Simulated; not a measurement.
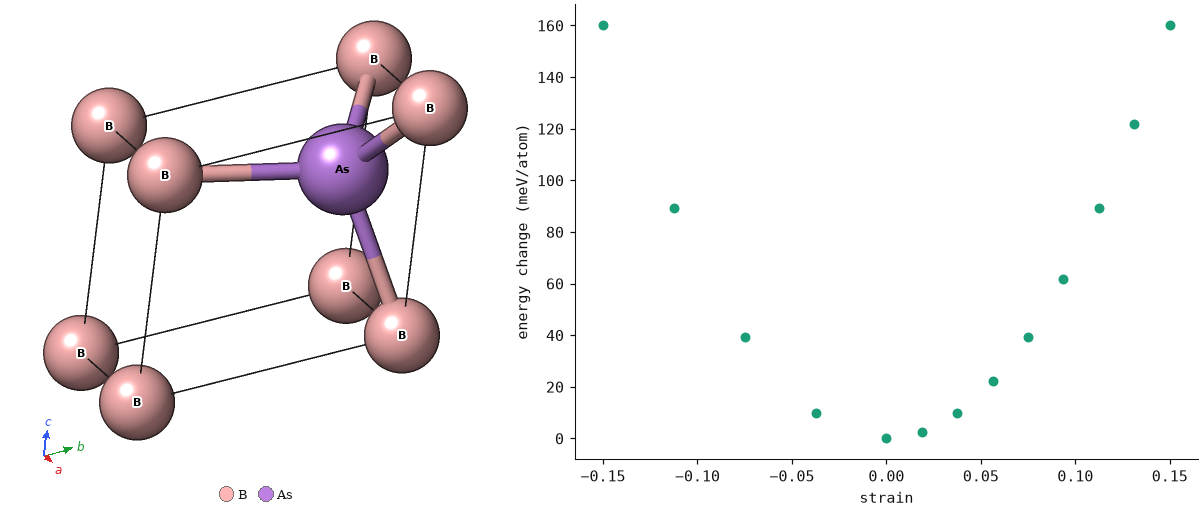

The figure shows the energy change against strain for BAs, space group F-43m (No. 216). The cell is drawn beside the plot.

Starting cell:
```xyz
2
Lattice="0.0000 2.4044 2.4044 2.4044 0.0000 2.4044 2.4044 2.4044 0.0000" Properties=species:S:1:pos:R:3 pbc="T T T"
B     0.0000    0.0000    0.0000
As    3.6066    3.6066    3.6066
```

How it was computed, with an electronic-structure code: homogeneous strain of a crystal along one Voigt pattern with engineering shear, fractional coordinates fixed, by plane-wave density functional theory with PAW datasets, free energies less that of the undisturbed cell, pressure positive in compression; scalar-relativistic. Level: PBE, no spin polarisation.

- wave cutoff: 420 eV
- k mesh: 10×10×10
- occupations: Gaussian
- smearing width: 0.05 eV
- k shift: (0, 0, 0) (mesh steps)
- start: relaxed
- strain pattern: (0, 0, 0, 1, 0, 0) (xx yy zz yz xz xy with engineering shear)

The points at strain −0.1125, −0.0375, 0.075 and 0.15 follow from computed ones by symmetry.

From this curve and the settings, what does the calculation give for the tensile stress summed over the strain pattern, pressure and gap on the k mesh at the same points?

The tensile stress summed over the strain pattern rises from −24.8 GPa at strain −0.1500 to 24.8 GPa at 0.1500, and changes sign near 0.000. The pressure goes from 4.250 GPa at strain −0.1500 to 4.250 GPa at 0.1500, not monotonically, with a low of 0.039 GPa at 0.0000. The gap on the k mesh stays open and runs from 0.028 eV at strain −0.1500 to 0.028 eV at 0.1500, with its largest value, 1.204 eV, at 0.0000.

| strain | tensile stress summed over the strain pattern (GPa) | pressure (GPa) | gap on the k mesh (eV) |
| --- | --- | --- | --- |
| −0.1500 | −24.8 | 4.250 | 0.028 |
| −0.1125 | −18.4 | 2.396 | 0.384 |
| −0.0750 | −12.1 | 1.080 | 0.739 |
| −0.0375 | −6.0 | 0.298 | 1.088 |
| 0.0000 | 0.0 | 0.039 | 1.204 |
| 0.0187 | 3.0 | 0.103 | 1.166 |
| 0.0375 | 6.0 | 0.298 | 1.088 |
| 0.0562 | 9.1 | 0.622 | 0.918 |
| 0.0750 | 12.1 | 1.080 | 0.739 |
| 0.0937 | 15.2 | 1.668 | 0.562 |
| 0.1125 | 18.4 | 2.396 | 0.384 |
| 0.1312 | 21.5 | 3.257 | 0.206 |
| 0.1500 | 24.8 | 4.250 | 0.028 |

Time and hardware: 9 of the runs behind this (PBE single point; inputs of 2 atoms) took 1.1 to 4.3 s of wall time each (median 2.8 s), on one thread of Intel Xeon 6975P-C (Granite Rapids). Launch command: `dft run input.yaml --threads 1 --pin off --max-ram 2560MiB --backend cpu --events-out ev --progress --plain --runs-dir out`. The hosts were shared, and the program was a development build.
